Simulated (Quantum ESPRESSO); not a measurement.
Run report: ZrO2, single-point calculation

ZrO2 (12 atoms in the cell), computed with Kohn-Sham DFT of a periodic cell, PBE, SG15 PBE 1.2, no spin polarisation (Quantum ESPRESSO 7.5).

The structure derives from an entry of the Crystallography Open Database. The volume is scaled by 0.96.

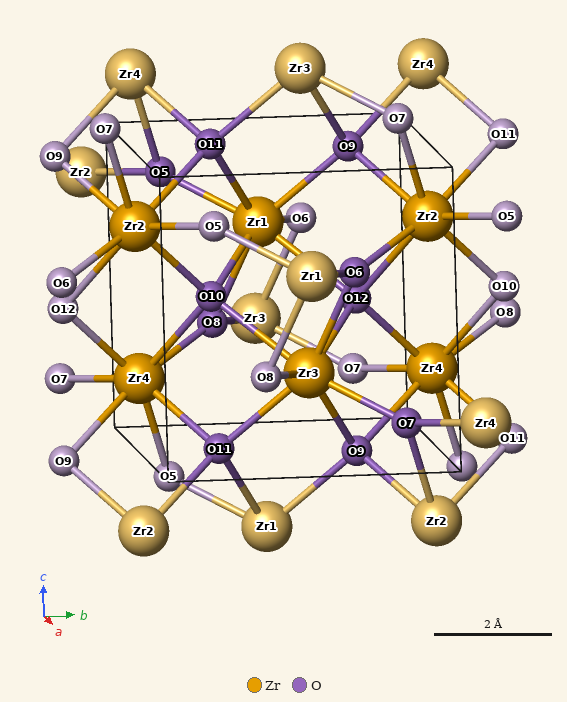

Fig. 1: The input geometry (ball-and-stick view of the cell of the calculation, seen slightly off an axis; neighbours outside the cell are drawn fainter; atoms are numbered from 1 in the order of the input). Near neighbours in the crystal (not all of them lie inside the picture): Zr has 7 O at 2.03 to 2.24 Å; O has 3 Zr at 2.03 to 2.13 Å; O has 4 Zr at 2.12 to 2.24 Å.

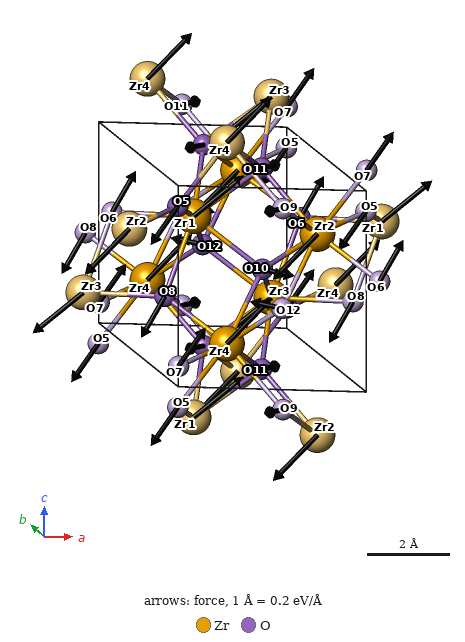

Fig. 2: Forces on the atoms as black arrows (ball-and-stick view of the cell of the calculation, seen slightly off an axis; neighbours outside the cell are drawn fainter; atoms are numbered from 1 in the order of the input). The largest act on all 4 Zr atoms (0.32 eV/Å); O5, O6, O7, O8 (0.24 eV/Å); O9, O10, O11, O12 (0.16 eV/Å). The geometry is not a stationary point of this energy.

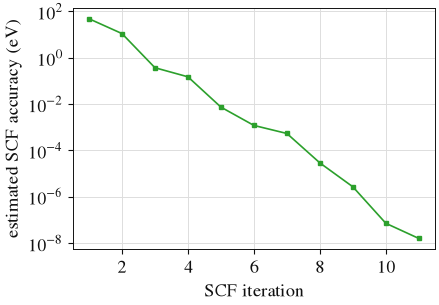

Fig. 3: Convergence of the self-consistent field: estimated SCF accuracy against the iteration. The field takes 11 iterations in all.

The input that produced these results follows, with the program's output.

**The input**
```
&CONTROL
  calculation = 'scf'
  prefix = 'pwscf'
  outdir = './tmp'
  pseudo_dir = './pseudo'
  tprnfor = .true.
  tstress = .true.
  disk_io = 'nowf'
/
&SYSTEM
  ibrav = 0
  nat = 12
  ntyp = 2
  ecutwfc = 70
  nbnd = 62
  occupations = 'smearing'
  smearing = 'fd'
  degauss = 0.00367493
/
&ELECTRONS
  conv_thr = 2.4d-09
  electron_maxstep = 120
  mixing_beta = 0.5
/
ATOMIC_SPECIES
Zr    91.2240 Zr_ONCV_PBE-1.2.upf
O     15.9990 O_ONCV_PBE-1.2.upf
CELL_PARAMETERS angstrom
   5.0791144428    0.0000000000    0.0000000000
   0.0000000000    5.1319900297    0.0000000000
  -0.8363041590    0.0000000000    5.1841343890
ATOMIC_POSITIONS crystal
Zr     0.2762000000    0.4603000000    0.7090000000
Zr     0.7238000000    0.9603000000    0.7910000000
Zr     0.7238000000    0.5397000000    0.2910000000
Zr     0.2762000000    0.0397000000    0.2090000000
O      0.0694000000    0.1685000000    0.8463000000
O      0.9306000000    0.6685000000    0.6537000000
O      0.9306000000    0.8315000000    0.1537000000
O      0.0694000000    0.3315000000    0.3463000000
O      0.4490000000    0.7441000000    0.9792000000
O      0.5510000000    0.2441000000    0.5208000000
O      0.5510000000    0.2559000000    0.0208000000
O      0.4490000000    0.7559000000    0.4792000000
K_POINTS automatic
3 3 3 0 0 0
```

Command:
```bash
OMP_NUM_THREADS=1 mpirun -n 2 pw.x -nk 2 -in pw.in > pw.out
```

**What the program printed**
```
This program is part of the open-source Quantum ESPRESSO suite
     for quantum simulation of materials; please cite
         "P. Giannozzi et al., J. Phys.:Condens. Matter 21 395502 (2009);
         "P. Giannozzi et al., J. Phys.:Condens. Matter 29 465901 (2017);
         "P. Giannozzi et al., J. Chem. Phys. 152 154105 (2020);
          URL
     in publications or presentations arising from this work. More details at

     Message from routine setup:
     using ibrav=0 with symmetry is DISCOURAGED, use correct ibrav instead

     K-points division:     npool     =       2
     Subspace diagonalization in iterative solution of the eigenvalue problem:
     a serial algorithm will be used

     G-vector sticks info
     --------------------
     sticks:   dense  smooth     PW     G-vecs:    dense   smooth      PW
     Sum        2077    2077    565                72235    72235   10369

     Using Slab Decomposition

     bravais-lattice index     =            0
     lattice parameter (alat)  =       9.5981  a.u.
     unit-cell volume          =     911.8988 (a.u.)^3
     number of atoms/cell      =           12
     number of atomic types    =            2
     number of electrons       =        96.00
     number of Kohn-Sham states=           62
     kinetic-energy cutoff     =      70.0000  Ry
     charge density cutoff     =     280.0000  Ry
     scf convergence threshold =      2.4E-09
     mixing beta               =       0.5000
     number of iterations used =            8  plain     mixing
     Exchange-correlation= PBE
                           (   1   4   3   4   0   0   0)

     celldm(1)=   9.598135  celldm(2)=   0.000000  celldm(3)=   0.000000
     celldm(4)=   0.000000  celldm(5)=   0.000000  celldm(6)=   0.000000

     crystal axes: (cart. coord. in units of alat)
               a(1) = (   1.000000   0.000000   0.000000 )
               a(2) = (   0.000000   1.010410   0.000000 )
               a(3) = (  -0.164656   0.000000   1.020677 )

     reciprocal axes: (cart. coord. in units 2 pi/alat)
               b(1) = (  1.000000 -0.000000  0.161320 )
               b(2) = (  0.000000  0.989697 -0.000000 )
               b(3) = (  0.000000  0.000000  0.979742 )

     PseudoPot. # 1 for Zr read from file:
     Zr_ONCV_PBE-1.2.upf
     Pseudo is Norm-conserving, Zval = 12.0
     Generated using ONCVPSP code by D. R. Hamann
     Using radial grid of  602 points,  6 beta functions with:
                l(1) =   0
                l(2) =   0
                l(3) =   1
                l(4) =   1
                l(5) =   2
                l(6) =   2

     PseudoPot. # 2 for O  read from file:
     O_ONCV_PBE-1.2.upf
     Pseudo is Norm-conserving, Zval =  6.0
     Generated using ONCVPSP code by D. R. Hamann
     Using radial grid of  602 points,  4 beta functions with:
                l(1) =   0
                l(2) =   0
                l(3) =   1
                l(4) =   1

     atomic species   valence    mass     pseudopotential
     Zr               12.00    91.22400     Zr( 1.00)
     O                 6.00    15.99900     O ( 1.00)

      4 Sym. Ops., with inversion, found ( 2 have fractional translation)

   Cartesian axes

     site n.     atom                  positions (alat units)
         1        Zr     tau(   1) = (   0.1594592   0.4650919   0.7236599  )
         2        Zr     tau(   2) = (   0.5935575   0.9702971   0.8073554  )
         3        Zr     tau(   3) = (   0.6758852   0.5453185   0.2970170  )
         4        Zr     tau(   4) = (   0.2417870   0.0401133   0.2133215  )
         5        O      tau(   5) = (  -0.0699480   0.1702542   0.8637988  )
         6        O      tau(   6) = (   0.8229647   0.6754593   0.6672164  )
         7        O      tau(   7) = (   0.9052924   0.8401562   0.1568780  )
         8        O      tau(   8) = (   0.0123798   0.3349510   0.3534604  )
         9        O      tau(   9) = (   0.2877693   0.7518464   0.9994467  )
        10        O      tau(  10) = (   0.4652474   0.2466412   0.5315685  )
        11        O      tau(  11) = (   0.5475752   0.2585640   0.0212301  )
        12        O      tau(  12) = (   0.3700971   0.7637692   0.4891083  )

     number of k points=    10  Fermi-Dirac smearing, width (Ry)=  0.0037
                       cart. coord. in units 2pi/alat
        k(    1) = (   0.0000000   0.0000000   0.0000000), wk =   0.0740741
        k(    2) = (   0.0000000   0.0000000   0.3265807), wk =   0.1481481
        k(    3) = (   0.0000000   0.3298990   0.0000000), wk =   0.1481481
        k(    4) = (   0.0000000   0.3298990   0.3265807), wk =   0.2962963
        k(    5) = (   0.3333333   0.0000000   0.0537733), wk =   0.1481481
        k(    6) = (   0.3333333   0.0000000   0.3803540), wk =   0.1481481
        k(    7) = (   0.3333333   0.0000000  -0.2728074), wk =   0.1481481
        k(    8) = (   0.3333333   0.3298990   0.0537733), wk =   0.2962963
        k(    9) = (   0.3333333   0.3298990   0.3803540), wk =   0.2962963
        k(   10) = (   0.3333333   0.3298990  -0.2728074), wk =   0.2962963

     Dense  grid:    72235 G-vectors     FFT dimensions: (  54,  54,  54)

     Initial potential from superposition of free atoms

     starting charge      95.3816, renormalised to      96.0000
     Starting wfcs are random

     Self-consistent Calculation

     iteration #  1     ecut=    70.00 Ry     beta= 0.50
     Davidson diagonalization with overlap
     ethr =  1.00E-02,  avg # of iterations = 10.1

     total energy              =    -635.75801206 Ry
     estimated scf accuracy    <       3.52739091 Ry

     iteration #  2     ecut=    70.00 Ry     beta= 0.50
     Davidson diagonalization with overlap
     ethr =  3.67E-03,  avg # of iterations =  2.5

     total energy              =    -636.75918554 Ry
     estimated scf accuracy    <       0.81243110 Ry

     iteration #  3     ecut=    70.00 Ry     beta= 0.50
     Davidson diagonalization with overlap
     ethr =  8.46E-04,  avg # of iterations =  2.4

     total energy              =    -636.91197039 Ry
     estimated scf accuracy    <       0.02745726 Ry

     iteration #  4     ecut=    70.00 Ry     beta= 0.50
     Davidson diagonalization with overlap
     ethr =  2.86E-05,  avg # of iterations = 11.3

     total energy              =    -636.91602343 Ry
     estimated scf accuracy    <       0.01073047 Ry

     iteration #  5     ecut=    70.00 Ry     beta= 0.50
     Davidson diagonalization with overlap
     ethr =  1.12E-05,  avg # of iterations =  2.5

     total energy              =    -636.91754625 Ry
     estimated scf accuracy    <       0.00054057 Ry

     iteration #  6     ecut=    70.00 Ry     beta= 0.50
     Davidson diagonalization with overlap
     ethr =  5.63E-07,  avg # of iterations =  5.0

     total energy              =    -636.91765355 Ry
     estimated scf accuracy    <       0.00008474 Ry

     iteration #  7     ecut=    70.00 Ry     beta= 0.50
     Davidson diagonalization with overlap
     ethr =  8.83E-08,  avg # of iterations =  3.7

     total energy              =    -636.91767547 Ry
     estimated scf accuracy    <       0.00003973 Ry

     iteration #  8     ecut=    70.00 Ry     beta= 0.50
     Davidson diagonalization with overlap
     ethr =  4.14E-08,  avg # of iterations =  3.0

     total energy              =    -636.91768604 Ry
     estimated scf accuracy    <       0.00000213 Ry

     iteration #  9     ecut=    70.00 Ry     beta= 0.50
     Davidson diagonalization with overlap
     ethr =  2.22E-09,  avg # of iterations =  2.6

     total energy              =    -636.91768642 Ry
     estimated scf accuracy    <       0.00000020 Ry

     iteration # 10     ecut=    70.00 Ry     beta= 0.50
     Davidson diagonalization with overlap
     ethr =  2.12E-10,  avg # of iterations =  3.4

     total energy              =    -636.91768647 Ry
     estimated scf accuracy    <          5.3E-09 Ry

     iteration # 11     ecut=    70.00 Ry     beta= 0.50
     Davidson diagonalization with overlap
     ethr =  5.53E-12,  avg # of iterations =  4.4

     End of self-consistent calculation

          k = 0.0000 0.0000 0.0000 (  9063 PWs)   bands (ev):

   -36.1800 -36.1037 -36.0937 -36.0937 -14.9970 -14.9311 -14.9196 -14.5100
   -14.4152 -14.3475 -14.2781 -14.2412 -14.1994 -14.1518 -14.1097 -14.0198
    -6.5922  -5.5881  -5.4061  -5.2781  -4.6770  -4.5388  -4.2822  -4.1633
     5.9064   5.9316   6.3921   6.5584   6.5868   6.9151   7.8431   7.9868
     8.2782   8.4733   8.5262   8.5665   9.2273   9.2447   9.2794   9.3421
     9.4545   9.9080  10.0228  10.3080  10.5115  10.6492  10.9341  11.1112
    15.3146  15.6945  15.9819  16.2818  16.3690  16.7910  16.8948  17.2457
    17.2604  17.8816  17.9039  18.0293  18.2846  18.4598

          k = 0.0000 0.0000 0.3266 (  9020 PWs)   bands (ev):

   -36.1606 -36.1219 -36.0947 -36.0941 -14.8815 -14.8223 -14.7476 -14.6137
   -14.5907 -14.3437 -14.2617 -14.2610 -14.2224 -14.1827 -14.1418 -14.1356
    -6.1310  -5.4557  -5.3497  -5.3124  -4.7591  -4.6619  -4.5312  -4.3228
     6.1997   6.4252   6.5938   6.8101   7.1983   7.3915   7.4942   7.7128
     7.7658   8.4024   8.4172   8.5751   8.7342   8.8923   9.1604   9.3183
     9.6345   9.6766   9.8577  10.1564  10.5343  10.5773  10.5889  10.7664
    15.4426  15.6776  15.7624  16.0653  16.8054  16.8126  17.2675  17.3046
    17.4855  17.5218  18.0847  18.3836  18.8303  18.9667

          k = 0.0000 0.3299 0.0000 (  9018 PWs)   bands (ev):

   -36.1631 -36.1273 -36.0915 -36.0892 -14.8804 -14.8329 -14.7539 -14.5460
   -14.5203 -14.3885 -14.3585 -14.3096 -14.2519 -14.2092 -14.1221 -14.0454
    -6.0953  -5.4424  -5.2877  -5.1753  -4.8068  -4.7139  -4.5418  -4.4333
     6.1426   6.2978   6.4724   6.8426   6.9272   7.1229   7.4301   7.6015
     7.6794   8.2771   8.6644   8.7096   8.8244   9.2544   9.5784   9.6154
     9.6317   9.7391  10.1063  10.1989  10.2203  10.4109  10.7592  10.8129
    15.8269  15.9509  16.0359  16.2036  16.3288  16.6329  16.9336  17.0906
    17.2891  17.7157  18.0334  18.3377  18.6440  18.6782

          k = 0.0000 0.3299 0.3266 (  9033 PWs)   bands (ev):

   -36.1481 -36.1257 -36.1018 -36.0957 -14.8108 -14.7561 -14.6777 -14.6718
   -14.5865 -14.4777 -14.3307 -14.2694 -14.2250 -14.1842 -14.1504 -14.1046
    -5.8408  -5.4626  -5.3467  -5.3152  -4.7624  -4.6880  -4.5951  -4.4765
     6.5279   6.6157   6.7363   6.9179   7.0597   7.2543   7.3900   7.7190
     7.8621   8.1054   8.3331   8.6112   8.8421   9.0085   9.2202   9.3391
     9.4112   9.6237   9.9491  10.1225  10.3299  10.4463  10.5258  10.6507
    15.6201  15.7562  15.9611  16.0021  16.4444  16.6653  17.0823  17.2400
    17.4451  17.5644  18.0999  18.1347  18.6931  18.8566

          k = 0.3333 0.0000 0.0538 (  9014 PWs)   bands (ev):

   -36.1607 -36.1132 -36.1078 -36.0895 -14.8959 -14.8177 -14.7959 -14.5928
   -14.4335 -14.3657 -14.3473 -14.3242 -14.2062 -14.1919 -14.1483 -14.0997
    -6.1466  -5.4378  -5.3354  -5.2848  -4.7200  -4.5645  -4.4818  -4.4702
     5.9685   6.3486   6.5592   6.5637   6.6861   6.8925   7.5990   7.6554
     8.1693   8.2494   8.6006   8.7911   8.9080   9.0720   9.4059   9.6663
     9.6779   9.8437   9.9065  10.3098  10.4394  10.5556  10.6705  11.0592
    15.0897  15.7034  15.9987  16.0036  16.6423  16.7007  16.7645  17.1105
    17.7473  17.7712  18.0416  18.0472  18.5741  18.9670

          k = 0.3333 0.0000 0.3804 (  9021 PWs)   bands (ev):

   -36.1367 -36.1266 -36.1182 -36.0898 -14.7812 -14.7212 -14.6847 -14.6710
   -14.5816 -14.5012 -14.4151 -14.2737 -14.1791 -14.1598 -14.1590 -14.1348
    -5.7159  -5.3809  -5.2619  -5.2532  -4.8723  -4.7652  -4.6211  -4.5897
     6.3380   6.6182   6.6711   6.8882   6.9200   7.0995   7.7314   7.7328
     7.8821   7.9524   8.2528   8.6284   8.6350   9.2870   9.3808   9.4792
     9.6388   9.7376   9.8477   9.9334  10.1940  10.3976  10.7019  10.9190
    15.0439  15.3998  16.0261  16.2505  16.4014  16.7456  17.0102  17.2236
    17.6129  17.7496  18.0733  18.3318  18.8306  19.1268

          k = 0.3333 0.0000-0.2728 (  9003 PWs)   bands (ev):

   -36.1549 -36.1132 -36.1033 -36.0998 -14.8677 -14.8547 -14.7247 -14.6739
   -14.4827 -14.4328 -14.3675 -14.3091 -14.1829 -14.1789 -14.1164 -14.0358
    -5.9567  -5.4613  -5.3244  -5.2561  -4.6967  -4.6445  -4.5751  -4.5553
     6.3476   6.5130   6.5457   6.7593   6.8408   7.2424   7.2977   7.4709
     7.9690   8.5355   8.5667   8.7141   8.7535   9.0682   9.2129   9.5750
     9.7804   9.8243  10.0083  10.0889  10.0996  10.4723  10.4814  10.8459
    15.2510  15.4159  16.0320  16.2458  16.5473  16.5663  16.8453  16.9261
    17.3493  17.8518  18.3415  18.4166  18.8338  18.9520

          k = 0.3333 0.3299 0.0538 (  9017 PWs)   bands (ev):

   -36.1483 -36.1250 -36.1027 -36.0951 -14.8642 -14.7941 -14.7169 -14.6599
   -14.5637 -14.4456 -14.3133 -14.2650 -14.2057 -14.1651 -14.1494 -14.0985
    -5.8972  -5.4324  -5.2887  -5.2492  -4.8601  -4.7223  -4.5311  -4.4931
     6.2274   6.5541   6.7656   6.9184   6.9847   7.2275   7.4769   7.6157
     7.9722   8.1801   8.3896   8.6330   8.9034   9.0510   9.2672   9.4342
     9.5744   9.8022   9.9374  10.1094  10.1865  10.4453  10.5040  10.6432
    15.4229  15.6006  16.0040  16.2280  16.6674  16.7013  16.9230  17.0918
    17.2287  17.3782  18.3290  18.5518  18.8051  18.8566

          k = 0.3333 0.3299 0.3804 (  9013 PWs)   bands (ev):

   -36.1311 -36.1235 -36.1171 -36.0994 -14.8814 -14.8194 -14.8062 -14.7341
   -14.4421 -14.4210 -14.2795 -14.2131 -14.1923 -14.1758 -14.1444 -14.1200
    -5.7296  -5.5882  -5.5599  -5.3490  -4.6688  -4.6145  -4.5496  -4.4117
     6.5084   6.7756   6.8545   6.9782   7.1872   7.2407   7.3690   7.6341
     7.9815   8.2030   8.5012   8.5584   8.9207   8.9660   9.1425   9.3232
     9.4334   9.6204   9.8412   9.8930   9.9620  10.4040  10.4182  10.6660
    15.2042  15.6199  15.9058  16.1441  16.3945  16.6325  16.8671  17.1790
    17.2306  17.6788  17.9023  18.3280  18.8433  18.9716

          k = 0.3333 0.3299-0.2728 (  9035 PWs)   bands (ev):

   -36.1445 -36.1232 -36.1037 -36.0996 -14.9496 -14.8929 -14.8458 -14.7144
   -14.4536 -14.3307 -14.2714 -14.2372 -14.1886 -14.1412 -14.1102 -14.0583
    -5.9845  -5.6547  -5.4640  -5.3619  -4.7203  -4.6264  -4.3692  -4.3013
     6.4383   6.6495   6.8406   6.8821   7.1429   7.2425   7.3868   7.6932
     7.7851   8.1787   8.4126   8.7917   8.8387   9.0038   9.2452   9.4037
     9.6037   9.7617   9.8726   9.9624  10.1229  10.2591  10.4658  10.5799
    15.3882  15.5095  15.9865  16.1518  16.3380  16.5291  16.8334  16.9943
    17.4010  17.5674  17.8061  18.1841  18.6217  18.8255

     the Fermi energy is    12.5884 ev

!    total energy              =    -636.91768647 Ry
     estimated scf accuracy    <          1.2E-09 Ry
     smearing contrib. (-TS)   =      -0.00000000 Ry
     internal energy E=F+TS    =    -636.91768647 Ry

     The total energy is F=E-TS. E is the sum of the following terms:
     one-electron contribution =    -130.07636891 Ry
     hartree contribution      =     122.01051597 Ry
     xc contribution           =    -104.69075816 Ry
     ewald contribution        =    -524.16107537 Ry

     convergence has been achieved in  11 iterations

     Forces acting on atoms (cartesian axes, Ry/au):

     atom    1 type  1   force =     0.00857945   -0.00153840    0.00898855
     atom    2 type  1   force =    -0.00857945   -0.00153840   -0.00898855
     atom    3 type  1   force =    -0.00857945    0.00153840   -0.00898855
     atom    4 type  1   force =     0.00857945    0.00153840    0.00898855
     atom    5 type  2   force =    -0.00404950    0.00083226   -0.00820784
     atom    6 type  2   force =     0.00404950    0.00083226    0.00820784
     atom    7 type  2   force =     0.00404950   -0.00083226    0.00820784
     atom    8 type  2   force =    -0.00404950   -0.00083226   -0.00820784
     atom    9 type  2   force =    -0.00543506   -0.00337632    0.00013937
     atom   10 type  2   force =     0.00543506   -0.00337632   -0.00013937
     atom   11 type  2   force =     0.00543506    0.00337632   -0.00013937
     atom   12 type  2   force =    -0.00543506    0.00337632    0.00013937

     Total force =     0.033597     Total SCF correction =     0.000121

     Computing stress (Cartesian axis) and pressure

          total   stress  (Ry/bohr**3)                   (kbar)     P=      117.21
   0.00080163   0.00000000   0.00001697          117.92        0.00        2.50
   0.00000000   0.00084130   0.00000000            0.00      123.76        0.00
   0.00001697   0.00000000   0.00074733            2.50        0.00      109.94

=------------------------------------------------------------------------------=
   JOB DONE.
=------------------------------------------------------------------------------=
```

**Key numbers**

- outcome: converged
- space group (tolerance 0.01 Å): P2₁/c (14)
- electrons treated: 96
- free energy: −8665.7066 eV
- Fermi energy: 12.588 eV
- gap on the k-point mesh: 3.93 eV
- pressure: 11.72 GPa
- largest force (length of the vector): 0.322 eV/Å
- hardware: 2 threads of Arm Neoverse V2, 24 GiB of memory available, shared host
- wall time: 65 s (CPU time 2.2 min)
- peak memory: 0.38 GiB

**Notes**

The cell is under a pressure of 11.7 GPa at this level, so it is not at its volume of zero pressure.
